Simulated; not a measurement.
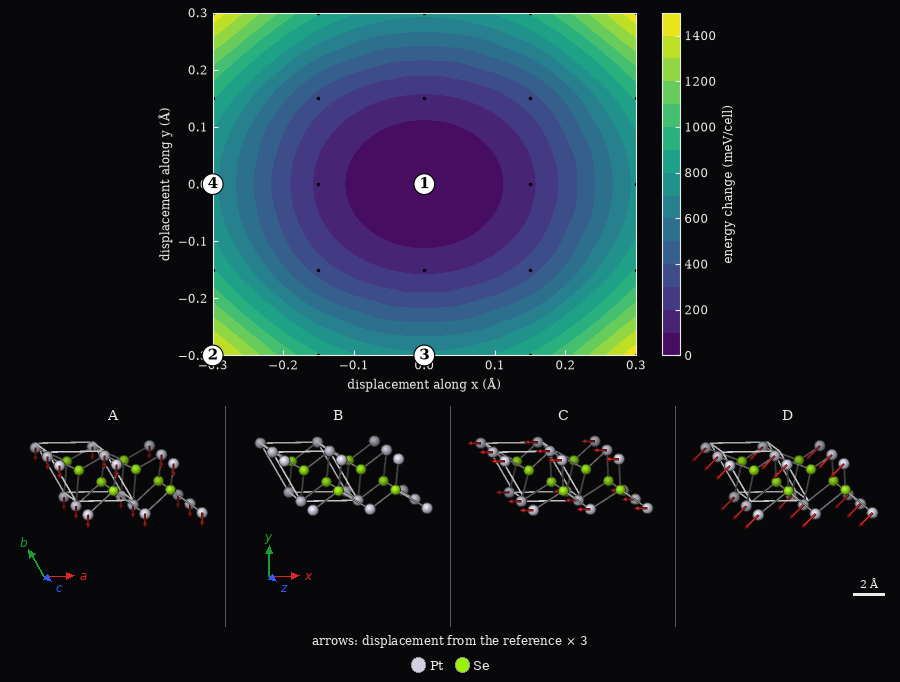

Solid PtSe$_{2}$ (P-3m1): the Pt atom (one in each cell of 3 atoms) is moved over the plane of the Cartesian directions x and y, all else fixed. The map is interpolated between the computed points (dots). The frames are shuffled; each belongs to one numbered point. Style: ball-and-stick. Shown: the cell of the calculation, repeated 2 × 1 × 2 with one cell outlined, nearly along the normal of the scanned plane. Red arrows: displacements from the reference.

Method: DFT PBEsol, scalar-relativistic, plane waves, PAW. Settings: plane-wave cutoff 420 eV; k-point mesh 12 × 12 × 10; occupations gaussian; smearing width 0.15 eV; no spin polarisation. Energies (free energies at the smearing named) are counted from the cell as listed in its source, which wasn't relaxed.

Question: Which frame belongs to which numbered point?

Answer: Point 1 is frame B, at (0.00, 0.00) and 0 meV/cell; 2 is frame D, at (−0.30, −0.30) and 1470 meV/cell; 3 is frame A, at (0.00, −0.30) and 726 meV/cell; 4 is frame C, at (−0.30, 0.00) and 724 meV/cell. In pairs of (displacement along x (Å); displacement along y (Å)): the lowest computed point lies at (0.00, 0.00) (0 meV/cell), the highest at (−0.30, −0.30), (0.30, 0.30), (−0.30, 0.30), (0.30, −0.30) (1470 meV/cell).  Over the ranges scanned the energy rises by about as much along both axes.

Limits of the set-up: layers or molecules are held without a dispersion correction, so any spacing between them is unreliable.

Timing: 9 of the runs behind this (PBEsol single point; inputs of 3 atoms) needed 6.3 to 61 s of wall time each (median 40 s), on one thread of Intel Xeon 6975P-C (Granite Rapids). Launch command: `dft run input.yaml --threads 1 --pin off --max-ram 2560MiB --backend cpu --events-out ev --progress --plain --runs-dir out`. The hosts were shared, so the times are rough. The program was a development build.
